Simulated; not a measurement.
**A series of single points on SrCl2**

System: SrCl2 (3 atoms in the cell).
Method: DFT PBEsol, scalar-relativistic, plane waves, PAW, no spin polarisation.

The 8 runs differ only in the geometry, by a shift of atoms along one path in a fixed cell. The shift s is measured from run 5: Cl3 moves along the Cartesian direction (0.00, −0.97, 0.25), and Sr1 and Cl2 with it in fixed proportion. The structure derives from an entry of the Crystallography Open Database.

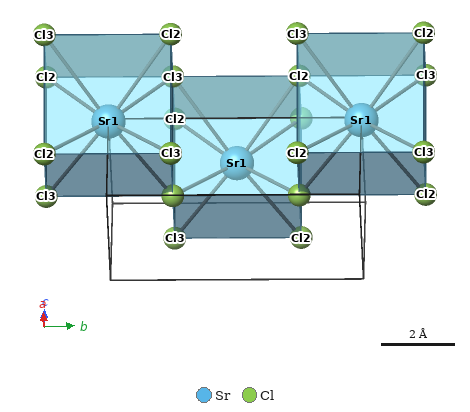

Figure 1. The structure of run 5 (polyhedral view of the cell 2 times as large as that of the calculation, set on its symmetry axes, seen at an oblique angle; polyhedra are completed across the faces of the cell; atoms are numbered from 1 in the order of the input).

## Input of run 5
```yaml
crystal:
  lattice:
    - [0.0, 3.4855, 3.4855]
    - [3.4855, 0.0, 3.4855]
    - [3.4855, 3.4855, 0.0]
  atoms:
    - { symbol: Sr, position: [0.0093124443, -0.0159479913, 0.0159479913] }
    - { symbol: Cl, position: [0.2384914475, 0.2697089281, 0.2302910719] }
    - { symbol: Cl, position: [0.7384914475, 0.7697089281, 0.7302910719] }
basis:
  ecutwfc: 420
kpoints:
  mp_grid: { grid: [6, 6, 6] }
hamiltonian:
  xc: pbesol
scf:
  occupations: { method: gaussian, width: 0.05 }
output:
  forces: true
  stress: true
  eigenvalues: true
```

Command:
```bash
dft run input.yaml --threads 2 --pin off --max-ram 2560MiB --backend cpu --events-out ev --progress --plain --runs-dir out
```

Lattice vectors (Å) and fractional positions of run 5:
```
   0.000000    3.485500    3.485500
   3.485500    0.000000    3.485500
   3.485500    3.485500    0.000000
Sr  0.009312 -0.015948  0.015948
Cl  0.238491  0.269709  0.230291
Cl  0.738491  0.769709  0.730291
```

Run 4 differs from it as follows:
```diff
-    - { symbol: Sr, position: [0.0093124443, -0.0159479913, 0.0159479913] }
-    - { symbol: Cl, position: [0.2384914475, 0.2697089281, 0.2302910719] }
-    - { symbol: Cl, position: [0.7384914475, 0.7697089281, 0.7302910719] }
+    - { symbol: Sr, position: [0.0062082962, -0.0106319942, 0.0106319942] }
+    - { symbol: Cl, position: [0.2423276317, 0.2631392854, 0.2368607146] }
+    - { symbol: Cl, position: [0.7423276317, 0.7631392854, 0.7368607146] }
```

## Results, with one run withheld

```tsv
run	shift s of Cl3 (Å)	free energy per atom, from the lowest run given (meV)	pressure (GPa)	gap on the mesh (eV)	force along the path (eV/Å)
1	−0.4125	130.99	2.52	4.98	2.876
2	−0.2625	29.05	−0.10	5.09	1.271
3	−0.0750	0.00	−0.92	5.15	−0.302
4	−0.0375	?	?	?	?
5	0.0000	15.30	−0.48	5.11	−0.931
6	0.0750	47.18	0.40	5.06	−1.633
7	0.1125	69.99	1.00	5.04	−2.021
8	0.1500	97.82	1.71	5.01	−2.436
```

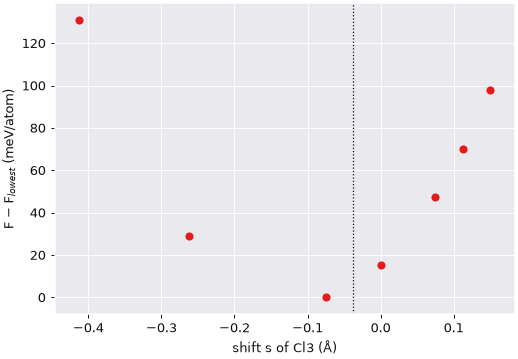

Figure 2. Free energy per atom of the runs given; the dotted line marks run 4.

What should run 4 give?

A cubic polynomial in the coordinate, fitted to the 7 runs given, misses them by at most 1.22 meV per atom. With x = s + 0.0589, it reads F = 0.96241 + 159.02 x + 1456.7 x² − 88.869 x³ (meV per atom). At run 4 it gives 5.03 meV per atom, and the run itself gives 5.69. The slope of the fit gives a force −dF/ds of −0.664 eV/Å along the path (summed over the atoms that move), and the printed forces give −0.610 eV/Å. The fit has its minimum at s = −0.1132 Å. The gap on the mesh lies between 4.98 eV (run 1) and 5.15 eV (run 3); run 4 has 5.13 eV. These are gaps of this functional on this mesh, which can miss the band edges; they aren't the measured gap.

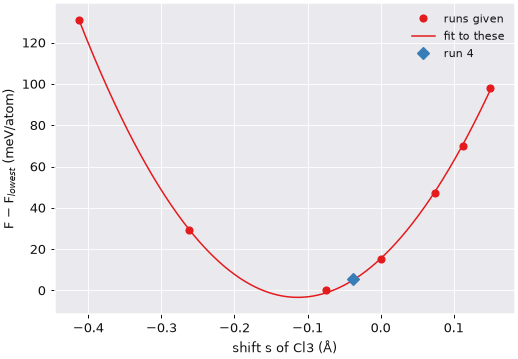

Figure 3. The fit and the withheld run.

## Output, shortened to warnings, some set-up lines, iterations and results (run 4)
```
Basis set: ecut = 420 eV, 1639 PW (Γ), exchange–correlation on 72×72×72 points (8 copies of the dense FFT grid, shifted against one another)
Symmetry: 2 space group operations
k-points: 68 of 216 (time reversal used)
Initial density: superposition of atomic densities (neutral atoms: chi_scale 0, normalization atom), corrected by the library's trained network
[...]
SCF iter   1: F=—  HF=-5621.341789 eV  |F-HF|=—  |Δ(HF+E_count)|=         —  Δρ=3.91e-3  dr2=1.92e-2  ethr=1.77e-3  ⟨swp⟩=9.8  Hψ=8103  notcnv=0
SCF iter   2: F=—  HF=-5621.337605 eV  |F-HF|=—  |Δ(HF+E_count)|=   4.18e-3  Δρ=1.17e-3  dr2=6.57e-4  ethr=8.00e-5  ⟨swp⟩=2.8  Hψ=2510  notcnv=0
SCF iter   3: F=—  HF=-5621.337652 eV  |F-HF|=—  |Δ(HF+E_count)|=   4.73e-5  Δρ=5.11e-4  dr2=1.19e-4  ethr=2.74e-6  ⟨swp⟩=2.8  Hψ=1858  notcnv=0
SCF iter   4: F=—  HF=-5621.337720 eV  |F-HF|=—  |Δ(HF+E_count)|=   6.80e-5  Δρ=1.24e-4  dr2=7.60e-6  ethr=4.97e-7  ⟨swp⟩=2.3  Hψ=1412  notcnv=0
SCF iter   5: F=—  HF=-5621.337732 eV  |F-HF|=—  |Δ(HF+E_count)|=   1.13e-5  Δρ=1.53e-5  dr2=1.25e-7  ethr=3.17e-8  ⟨swp⟩=2.8  Hψ=1916  notcnv=0
SCF iter   6: F=-5621.337732 eV  HF=-5621.337732 eV  |F-HF|=3.73e-9  |Δ(HF+E_count)|=   3.44e-7  Δρ=1.38e-6  dr2=2.11e-9  ethr=4.17e-10  ⟨swp⟩=7.0  Hψ=5541  notcnv=0
SCF 1 converged in 6 iterations: F = -5621.337732 eV  dr2 = 2.11e-9
SCF converged after 6 iterations
Free energy (F): -5621.337732 eV
Harris-Foulkes:  -5621.337732 eV  (|F-HF|=3.73e-9)
Internal energy: -5621.337732 eV  (E = F + TS)
E sigma→0 (E₀):  -5621.337732 eV
Fermi energy:    5.630253 eV
--- Per-component energies (eV) ---
  E_band       = -147.988434
  E_kinetic    = 567.190573
  E_local      = -1182.272346  (includes V_loc(G=0)·N_el)
  E_nonlocal   = 261.083988
  E_hartree    = 323.830047
  E_xc         = -384.371964
  E_vxc        = -405.265905  (∫ρ·V_xc dr)
  E_paw        = -3928.191202  (= ΣΔE_a)
  E_vpaw       = -36.385148  (= ΣTr[D̂ρ^β])
  E_aug_tail   = 0.000186  (compensation charges beyond the density's cutoff)
  E_ewald      = -1278.898225
  E_core_change = 0.291212  (= ΣΔE_core)
  E_smearing   = -0.000000  (= −TS)
  E_closure    = -0.000000  (closes the sum)
  Σ components = -5621.337732   (vs F -5621.337732, Δ=0.00e0)
--- Forces (eV/Å), atoms counted from 1 ---
  atom   1  Sr     0.00000000    -0.32481959     0.09035504
  atom   2  Cl    -0.02235449     0.16242859    -0.04517888
  atom   3  Cl     0.02235449     0.16242859    -0.04517888
  max |Σ_I F_I| component: 3.76e-5 eV/Å
--- Stress (GPa, compression-positive) ---
       -0.721946       0.000000       0.000000
        0.000000      -0.816447      -0.105720
        0.000000      -0.105720      -0.729112
  P = ⅓ Tr σ = -0.7558 GPa (-7.558 kbar)
```

Timing: 8 timed runs behind this (PBEsol single point; inputs of 3 atoms) took 8.7 to 8.8 s of wall time each (median 8.8 s), on 2 threads (processor not recorded). The program was a development build.
